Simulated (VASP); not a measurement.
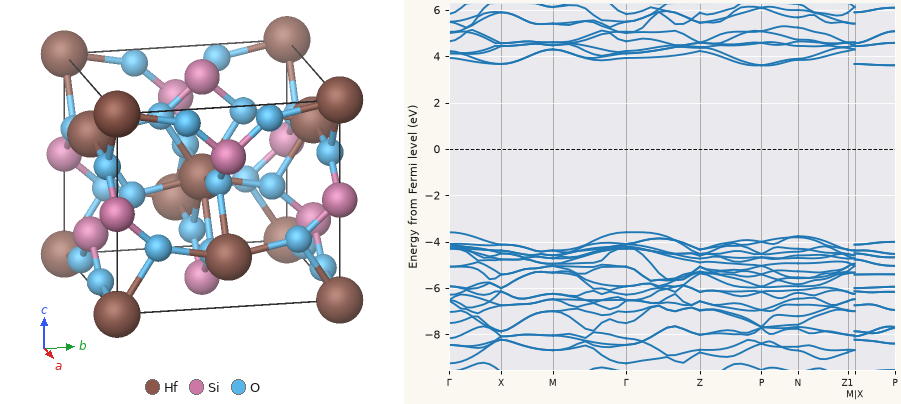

Band structure, beside the structure. Energies are counted from the Fermi level, put mid-gap where there is a gap.

System: HfSiO$_{4}$, space group I4_1/amd, 12 atoms in the primitive cell.

```
Hf Si O
1.0
    -3.27944    3.27944    2.97940
     3.27944   -3.27944    2.97940
     3.27944    3.27944   -2.97940
Hf Si O
2 2 8
Direct
  0.00000 0.00000 0.00000
  0.75000 0.25000 0.50000
  0.25000 0.75000 0.50000
  0.50000 0.50000 0.00000
  0.13213 0.31745 0.81468
  0.06745 0.75277 0.68532
  0.06745 0.38213 0.31468
  0.50277 0.31745 0.18532
  0.68255 0.49723 0.81468
  0.61787 0.93255 0.68532
  0.24723 0.93255 0.31468
  0.68255 0.86787 0.18532
```

VASP; TB-mBJ, VASP PAW PBE potentials, release 64 (Hf_pv, Si, O), no spin polarisation, no spin-orbit coupling, 6×6×6 k mesh, 520 eV cutoff.

Question: Read off the fundamental gap and say whether it is direct.

Answer: An insulator. The gap along this path is 7.19 eV and indirect, from the valence-band top at Γ to the conduction-band bottom between P and N; the smallest direct gap is 7.51 eV, between Γ and X. At P the lowest conduction band lies only 0.01 eV higher.

Question: How many bands meet at the valence-band top?

Answer: The top valence level at Γ is a single band, not degenerate (spin aside).

Question: What are the direct gaps at Z, Γ and P?

Answer: The direct gaps are 8.57 eV at Z, 7.52 eV at Γ and 7.62 eV at P.

Question: How much do the top valence band and the lowest conduction band disperse along the path?

Answer: The top valence band spans 0.8 eV and the lowest conduction band 0.7 eV.

The PAW data sets were made with another functional. Spin-orbit coupling is left out, which matters for Hf. This is a model potential built to give gaps, with no total energy. The cell was derived from a database entry in an earlier step, so it needn't be the measured one. In reduced coordinates of the cell that was run, X is (0, 0, 0.5), M is (−0.5, 0.5, 0.5), Z is (0.456, 0.456, −0.456), P is (0.25, 0.25, 0.25), N is (0, 0.5, 0) and Z1 is (−0.456, 0.544, 0.456).

Timing: the TB-mBJ band structure behind this (12 atoms in its input) needed 14 min of wall time on one MPI rank of Intel Xeon 6975P-C (Granite Rapids). Launch command: `mpirun -np 1 vasp_std > vasp.out`. The host was shared with other jobs, which can slow a run.
